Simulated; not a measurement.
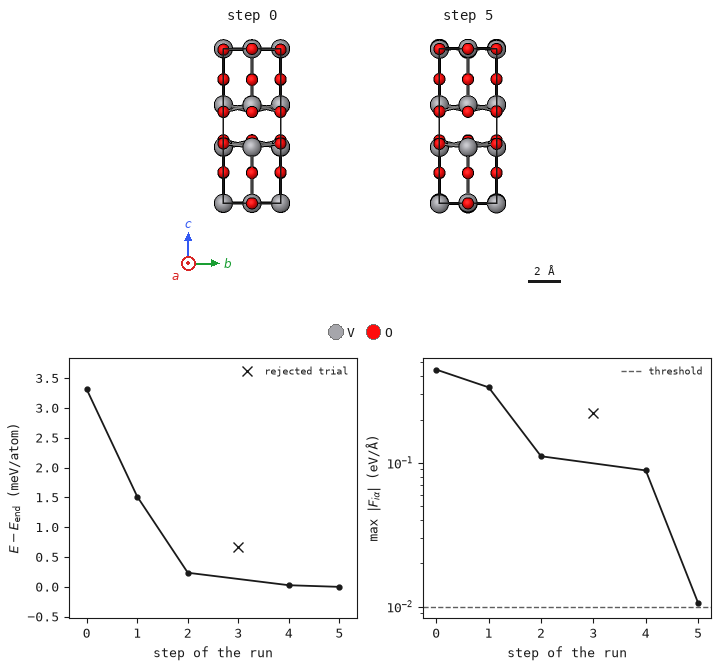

First and last geometry of a relaxation of solid V6O13 (set up in C2/m), with the history of the run. A ball-and-stick model of the conventional cell (2 times the calculation's cell), seen along the a axis. Lengths and directions refer to the drawn axes.

Case: the database's cell, atoms relaxed.

Level of theory: DFT PBEsol, scalar-relativistic, plane waves, PAW. (plane-wave cutoff 420 eV; k-point mesh 10 × 10 × 4; occupations gaussian; smearing width 0.1 eV; collinear spin; atoms relaxed in a fixed cell; force threshold 0.01 eV/Å; at most 40 steps)

### Read the history and describe the run.

The run was cut off at its time limit before the relaxation converged, so the last structure is only a point on the way. Over 4 accepted moves (5 points after the start) the energy falls by 3.3 meV per atom. The largest force component goes from 0.45 to 0.011 eV/Å. The line search rejected the trial step at point 3 of the run, counted from 0. The largest moves, 0.054 Å, are those of O atoms. Largest moves by element: O 0.054 Å, V 0.048 Å. The cell doesn't change. Near-neighbour distances that change, for instance: O–V 1.928 → 1.879 Å, O–V 1.964 → 1.918 Å, O–V 1.761 → 1.790 Å, O–V 2.074 → 2.052 Å. Bond angles that change, for instance: O–V–O 157.9° → 155.7°, V–O–V 157.9° → 155.7°, O–V–O 92.3° → 90.2°. The space group stays C2/m (No. 12).

| step | E − E(0), meV/atom | largest force component, eV/Å | note |
| --- | --- | --- | --- |
| 0 | 0.00 | 0.4460 |  |
| 1 | -1.80 | 0.3357 |  |
| 2 | -3.08 | 0.1113 |  |
| 3 | -2.65 | 0.2222 | rejected |
| 4 | -3.29 | 0.0886 |  |
| 5 | -3.31 | 0.0106 |  |

Cost: the PBEsol relaxation behind this (19 atoms in its input) was stopped at its time limit after 11 min of wall time on 4 threads of virtual AMD Turin (Zen 5), with a peak memory of 3.4 GiB. Launch command: `dft run input.yaml --threads 4 --pin off --max-ram 10240MiB --backend cpu --events-out ev --progress --plain --runs-dir out`. The host was shared with other jobs. The program was a development build.
